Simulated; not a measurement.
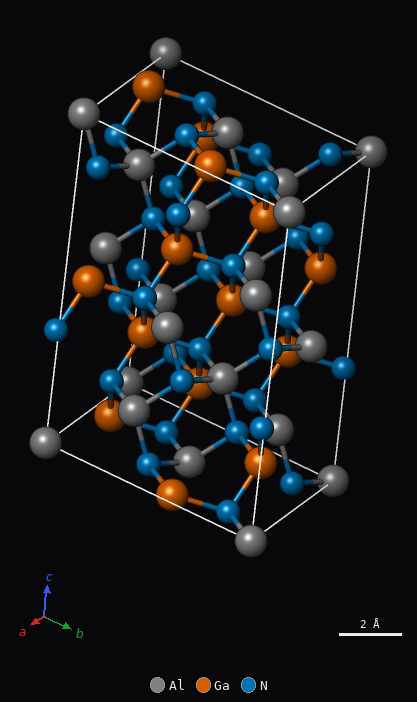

*The structure as given in the input (ball-and-stick view of the cell of the calculation, seen slightly off an axis). An atom can appear more than once, as a periodic image.*

Near neighbours in the periodic cell (some may lie outside the picture): Al has 4 N at 1.89 to 1.90 Å; Ga has 4 N at 1.93 to 1.96 Å; N has 3 Al at 1.90 Å and 1 Ga at 1.96 Å; N has 1 Al at 1.89 Å and 3 Ga at 1.93 Å.

Single-point calculation of AlGaN₂ (part 1 of 2)

AlGaN₂ (48 atoms in the cell), computed with DFT PBE, scalar-relativistic, plane waves, PAW, no spin polarisation.

The structure derives from a Materials Project entry.

## The input
```yaml
crystal:
  lattice:
    - [-4.717924, 2.723895, 5.096894]
    - [4.717924, -2.723895, 5.096894]
    - [4.717924, 8.171684, -5.096893]
  atoms:
    - { symbol: Al, position: [0.499632, 0.499632, 0.0] }
    - { symbol: Al, position: [0.999632, 0.999632, 0.0] }
    - { symbol: Al, position: [0.832965, 0.332965, 0.166667] }
    - { symbol: Al, position: [0.332965, 0.832965, 0.166667] }
    - { symbol: Al, position: [0.166299, 0.166299, 0.333333] }
    - { symbol: Al, position: [0.666299, 0.666299, 0.333333] }
    - { symbol: Al, position: [0.499632, 0.999632, 0.5] }
    - { symbol: Al, position: [0.999632, 0.499632, 0.5] }
    - { symbol: Al, position: [0.832965, 0.832965, 0.666667] }
    - { symbol: Al, position: [0.332965, 0.332965, 0.666667] }
    - { symbol: Al, position: [0.166299, 0.666299, 0.833333] }
    - { symbol: Al, position: [0.666299, 0.166299, 0.833333] }
    - { symbol: Ga, position: [0.248587, 0.415253, 0.166667] }
    - { symbol: Ga, position: [0.748587, 0.915253, 0.166667] }
    - { symbol: Ga, position: [0.581921, 0.248587, 0.333333] }
    - { symbol: Ga, position: [0.081921, 0.748587, 0.333333] }
    - { symbol: Ga, position: [0.915254, 0.08192, 0.5] }
    - { symbol: Ga, position: [0.415254, 0.58192, 0.5] }
    - { symbol: Ga, position: [0.248587, 0.915253, 0.666667] }
    - { symbol: Ga, position: [0.748587, 0.415253, 0.666667] }
    - { symbol: Ga, position: [0.581921, 0.748587, 0.833333] }
    - { symbol: Ga, position: [0.081921, 0.248587, 0.833333] }
    - { symbol: Ga, position: [0.915254, 0.58192, 0.0] }
    - { symbol: Ga, position: [0.415254, 0.08192, 0.0] }
    - { symbol: "N", position: [0.055901, 0.222568, 0.166667] }
    - { symbol: "N", position: [0.555901, 0.722568, 0.166667] }
    - { symbol: "N", position: [0.389235, 0.055902, 0.333333] }
    - { symbol: "N", position: [0.889235, 0.555902, 0.333333] }
    - { symbol: "N", position: [0.722568, 0.889235, 0.5] }
    - { symbol: "N", position: [0.222568, 0.389235, 0.5] }
    - { symbol: "N", position: [0.055901, 0.722568, 0.666667] }
    - { symbol: "N", position: [0.555901, 0.222568, 0.666667] }
    - { symbol: "N", position: [0.389235, 0.555902, 0.833333] }
    - { symbol: "N", position: [0.889235, 0.055902, 0.833333] }
    - { symbol: "N", position: [0.722568, 0.389235, 0.0] }
    - { symbol: "N", position: [0.222568, 0.889235, 0.0] }
    - { symbol: "N", position: [0.314079, 0.314079, 0.0] }
    - { symbol: "N", position: [0.814079, 0.814079, 0.0] }
    - { symbol: "N", position: [0.647412, 0.147412, 0.166667] }
    - { symbol: "N", position: [0.147412, 0.647412, 0.166667] }
    - { symbol: "N", position: [0.980746, 0.980746, 0.333333] }
    - { symbol: "N", position: [0.480746, 0.480746, 0.333333] }
    - { symbol: "N", position: [0.314079, 0.814079, 0.5] }
    - { symbol: "N", position: [0.814079, 0.314079, 0.5] }
    - { symbol: "N", position: [0.647412, 0.647412, 0.666667] }
    - { symbol: "N", position: [0.147412, 0.147412, 0.666667] }
    - { symbol: "N", position: [0.980746, 0.480746, 0.833333] }
    - { symbol: "N", position: [0.480746, 0.980746, 0.833333] }
basis:
  ecutwfc: 420
  fft_grid_basis: typed
kpoints:
  mp_grid: { grid: [2, 2, 2] }
hamiltonian:
  xc: pbe
  pseudopotentials: { kind: paw }
scf:
  occupations: { method: gaussian, width: 0.05 }
output:
  forces: true
  stress: false
  eigenvalues: true
  bader: false
  write_density: true
  volumetric_format: npy
```

Run on 4 threads of Intel Xeon (Sapphire Rapids), 32 GiB of memory available, shared host.

Launch command:
```bash
dft run input.yaml --threads 4 --pin off --max-ram 10240MiB --backend cpu --events-out ev --progress --plain --runs-dir out
```

## The program's output
```
Warning: the atoms were moved onto the symmetric positions of the space group found under crystal.symmetry.tolerance 1.0e-5 (fractional; no operation is sought that the atoms, as they stand in a round, miss by more than twice it, and no atom is moved by as much as it), and the run uses the moved positions. Before a round's move an operation carried an atom to 1.20e-5 Å from where it should land, the largest such distance. Atom 2 (counting from 0) moved farthest, by 5.99e-6 Å; the longest move in fractions of the cell, of whichever atom, is 0.05 of the tolerance, in 1 round. To run the atoms as typed, lower crystal.symmetry.tolerance until the operations that they miss are no longer found, or set crystal.symmetry.detect: false (a key that needs symmetry detection or time reversal refuses this as the deck is read). The positions used, in the order of the run's atom list: position: [0.499632, 0.499632, 0.0]; position: [0.999632, 0.999632, 0.0]; position: [0.8329653333333333, 0.33296533333333334, 0.16666666666666666]; position: [0.33296533333333334, 0.8329653333333333, 0.16666666666666666]; position: [0.16629866666666662, 0.16629866666666662, 0.33333333333333337]; position: [0.6662986666666667, 0.6662986666666667, 0.33333333333333337]; position: [0.499632, 0.999632, 0.5]; position: [0.999632, 0.499632, 0.5]; position: [0.8329653333333333, 0.8329653333333333, 0.6666666666666666]; position: [0.33296533333333334, 0.33296533333333334, 0.6666666666666666]; position: [0.16629866666666662, 0.6662986666666667, 0.8333333333333334]; position: [0.6662986666666667, 0.16629866666666662, 0.8333333333333334]; position: [0.24858733333333338, 0.4152533333333333, 0.16666666666666666]; position: [0.7485873333333334, 0.9152533333333334, 0.16666666666666666]; position: [0.5819206666666666, 0.2485866666666667, 0.33333333333333337]; position: [0.08192066666666666, 0.7485866666666666, 0.33333333333333337]; position: [0.915254, 0.08192, 0.5]; position: [0.415254, 0.58192, 0.5]; position: [0.24858733333333338, 0.9152533333333334, 0.6666666666666666]; position: [0.7485873333333334, 0.4152533333333333, 0.6666666666666666]; position: [0.5819206666666666, 0.7485866666666666, 0.8333333333333334]; position: [0.08192066666666666, 0.2485866666666667, 0.8333333333333334]; position: [0.915254, 0.58192, 0.0]; position: [0.415254, 0.08192, 0.0]; position: [0.05590133333333335, 0.22256833333333328, 0.16666666666666666]; position: [0.5559013333333334, 0.7225683333333333, 0.16666666666666666]; position: [0.3892346666666667, 0.055901666666666704, 0.33333333333333337]; position: [0.8892346666666666, 0.5559016666666667, 0.33333333333333337]; position: [0.722568, 0.889235, 0.5]; position: [0.222568, 0.389235, 0.5]; position: [0.05590133333333335, 0.7225683333333333, 0.6666666666666666]; position: [0.5559013333333334, 0.22256833333333328, 0.6666666666666666]; position: [0.3892346666666667, 0.5559016666666667, 0.8333333333333334]; position: [0.8892346666666666, 0.055901666666666704, 0.8333333333333334]; position: [0.722568, 0.389235, 0.0]; position: [0.222568, 0.889235, 0.0]; position: [0.314079, 0.314079, 0.0]; position: [0.814079, 0.814079, 0.0]; position: [0.6474123333333334, 0.14741233333333334, 0.16666666666666666]; position: [0.14741233333333334, 0.6474123333333334, 0.16666666666666666]; position: [0.9807456666666666, 0.9807456666666666, 0.33333333333333337]; position: [0.4807456666666666, 0.4807456666666666, 0.33333333333333337]; position: [0.314079, 0.814079, 0.5]; position: [0.814079, 0.314079, 0.5]; position: [0.6474123333333334, 0.6474123333333334, 0.6666666666666666]; position: [0.14741233333333334, 0.14741233333333334, 0.6666666666666666]; position: [0.9807456666666666, 0.4807456666666666, 0.8333333333333334]; position: [0.4807456666666666, 0.9807456666666666, 0.8333333333333334]; The lattice was moved too: crystal.lattice keeps the space group found at crystal.symmetry.tolerance 1.0e-5 only nearly: the operation that it misses by the most changes a squared length by the fraction 2.30e-7. The run uses the lattice that is a stretch of the typed one, with no rotation, onto the one that keeps every operation to a double's rounding (on a very oblique basis the stretch itself rounds by more); the deck's lattice vector that moved farthest moved by 6.07e-7 Å. To run the lattice as typed, set crystal.symmetry.tolerance under 2.30e-7, the least fraction by which an operation that the lattice misses changes a squared length (the same key also sets how far an atom may lie from its image, so lowering it can lose operations that the atoms keep only within it), or set crystal.symmetry.detect: false, as for the atoms. crystal.lattice made exact, in Å and degrees: [[-4.717924196492635, 2.723894659664803, 5.096893999999989], [4.71792392641122, -2.7238951274594965, 5.096893999999996], [4.717924319396489, 8.17168412745953, -5.096893499999993]]. Pasted over the deck's crystal.lattice, beside positions in fractional coordinates, it runs the same cell (given as lengths and angles, that cell in the form's own orientation, a rigid turn of the misfit's size from the one run here, for which a checkpoint.post_process_only pass over this run's state can be refused: where this run relaxes nothing, give such a pass this deck's own crystal.lattice, as typed; behind a relaxation, as crystal.lattice, the state's own cell, identity.cell in its checkpoint.json), and a matrix so pasted ends this notice, except on a very skew basis of the lattice, where the rounding of the pasted numbers themselves can read as a misfit: the cell is then moved again, and that move is told again. The lattice as run is in this notice's lattice.as_run_ang field (Run.prep()["deck_notices"] in Python, the deck_notice line of an events file, deck_notices of dft run --dry-run=json, or deck_notices in record.json in the deck's checkpoint.write directory).
Engine: dft, x86_64-unknown-linux-gnu
Pseudopotentials: kind: paw
Pseudopotential: Al, paw, valence charge 3, recommended cutoff 420 eV (normal), Al.paw
Pseudopotential: Ga, paw, valence charge 13, recommended cutoff 420 eV (normal), Ga.paw
Pseudopotential: N, paw, valence charge 5, recommended cutoff 420 eV (normal), N.paw
Functional definition: PBE
  parameter kappa = 0.804
  parameter beta = 0.06672455060314922
  exchange = pbe_x(kappa = kappa, mu = beta*pi^2/3)
  correlation = pbe_c(beta = beta)
Crystal: 48 atoms, lattice volume = 524.007 Å³
Basis set: ecut = 420 eV, 10241 PW (Γ), exchange–correlation on 100×100×144 points (8 copies of the dense FFT grid, shifted against one another)
Bands: 204, of which v1, the nominal top of the filled ones, is band 156 counted from 1 (155 counted from 0)
Symmetry: 24 space group operations
Space group: P3m1 (ITA 156), of the structure as read, at distance tolerance 8.1e-5 Å
k-points: 6 of 8
Non-local potential: Al, projectors of the file, l = 0: 2, l = 1: 2, l = 2: 1
Non-local potential: Ga, projectors of the file, l = 0: 2, l = 1: 2, l = 2: 3, l = 3: 1
Non-local potential: N, projectors of the file, l = 0: 2, l = 1: 2, l = 2: 1
PAW form: soft (Blöchl's): semilocal exchange-correlation on the pseudo side does not see the compensation charge
PAW one-centre angular grid: Al, 110 points (default); XC on 64 Gauss nodes
PAW one-centre angular grid: Ga, 590 points (default); XC on 64 Gauss nodes
PAW one-centre angular grid: N, 110 points (default); XC on 64 Gauss nodes
Initial density: superposition of atomic densities (neutral atoms: chi_scale 0, normalization atom), corrected by the library's trained network
Initial wavefunctions: pseudopotential atomic-orbital guess
Functional: x = pbe(κ = 0.804, μ = 0.2195149727645171), c = pbe(β = 0.06672455060314922)
SCF iter   1: F=—  HF=-61105.407139 eV  |F-HF|=—  |Δ(HF+E_count)|=         —  Δρ=1.80e-3  dr2=3.90e-2  ethr=1.77e-3  ⟨swp⟩=5.7  Hψ=4824  notcnv=0  defer=91
preconditioner: auto → Resta (q_TF=auto, 2.502 Å⁻¹)  ε∞=4.4  [insulator: Δε(μ)=2.890 eV  Ē_g=15.653 eV  σ=0.050 eV  W_gap=1.00  n_scr=134 (ndim 8)  ℏωp=28.7 eV  f_vac=0.000  D(μ)=0.00/eV (n_scr^D=0)  ε∞_Penn≈4.4]
SCF iter   2: F=—  HF=-61105.400184 eV  |F-HF|=—  |Δ(HF+E_count)|=   6.95e-3  Δρ=9.46e-4  dr2=8.91e-3  ethr=1.25e-5  ⟨swp⟩=2.0  Hψ=2326  notcnv=0  defer=151
SCF iter   3: F=—  HF=-61105.398809 eV  |F-HF|=—  |Δ(HF+E_count)|=   1.37e-3  Δρ=3.88e-4  dr2=2.54e-3  ethr=2.86e-6  ⟨swp⟩=3.0  Hψ=2061  notcnv=0  defer=19
automatic band count: iteration 3 solves 180 bands in place of 204: the levels show a gap, and the empty bands left out lie too high to hold charge; the band table lists the bands solved (type scf.n_extra_bands for more)
SCF iter   4: F=—  HF=-61105.398145 eV  |F-HF|=—  |Δ(HF+E_count)|=   6.65e-4  Δρ=1.08e-4  dr2=6.97e-5  ethr=8.13e-7  ⟨swp⟩=2.2  Hψ=1740  notcnv=0  defer=19
SCF iter   5: F=—  HF=-61105.398643 eV  |F-HF|=—  |Δ(HF+E_count)|=   4.98e-4  Δρ=5.98e-5  dr2=1.32e-5  ethr=2.23e-8  ⟨swp⟩=2.0  Hψ=1898  notcnv=0  defer=19
SCF iter   6: F=—  HF=-61105.398639 eV  |F-HF|=—  |Δ(HF+E_count)|=   3.32e-6  Δρ=2.01e-5  dr2=1.74e-6  ethr=4.23e-9  ⟨swp⟩=2.0  Hψ=1913  notcnv=0  defer=19
SCF iter   7: F=—  HF=-61105.398640 eV  |F-HF|=—  |Δ(HF+E_count)|=   4.50e-7  Δρ=6.88e-6  dr2=2.01e-7  ethr=5.57e-10  ⟨swp⟩=2.0  Hψ=1893  notcnv=0  defer=19
SCF iter   8: F=-61105.398640 eV  HF=-61105.398640 eV  |F-HF|=4.13e-9  |Δ(HF+E_count)|=   1.41e-7  Δρ=1.82e-6  dr2=1.34e-8  ethr=3.21e-11  ⟨swp⟩=9.8  Hψ=4104  notcnv=0
SCF 1 converged in 8 iterations: F = -61105.398640 eV  dr2 = 1.34e-8
  greatest PAW one-centre occupation: 0.995 electrons in one spin orbital (limit 2), on the Ga atom at site 23 (counted from 0), in its partial waves of l = 2
SCF converged after 8 iterations
Free energy (F): -61105.398640 eV
Harris-Foulkes:  -61105.398640 eV  (|F-HF|=4.13e-9)
Internal energy: -61105.398640 eV  (E = F + TS)
E sigma→0 (E₀):  -61105.398640 eV
Fermi energy:    9.989671 eV
--- Per-component energies (eV) ---
  E_band       = 29.805545
  E_kinetic    = 4881.859349
  E_local      = -30697.793074  (includes V_loc(G=0)·N_el)
  E_nonlocal   = 6358.581541
  E_hartree    = 13961.111071
  E_xc         = -2768.963152
  E_vxc        = -2907.183187  (∫ρ·V_xc dr)
  E_paw        = -32586.395771  (= ΣΔE_a)
  E_vpaw       = -5527.878705  (= ΣTr[D̂ρ^β])
  E_aug_tail   = 0.001772  (compensation charges beyond the density's cutoff)
  E_ewald      = -20253.800375
  E_smearing   = -0.000000  (= −TS)
  E_closure    = -0.000000  (closes the sum)
  Σ components = -61105.398640   (vs F -61105.398640, Δ=0.00e0)
```

Cost: the run behind this (48 atoms in its input) took 7.5 s (wall time) on 4 threads of Intel Xeon Platinum 8488C (Sapphire Rapids). The machine was shared with other jobs. The program was a development build.
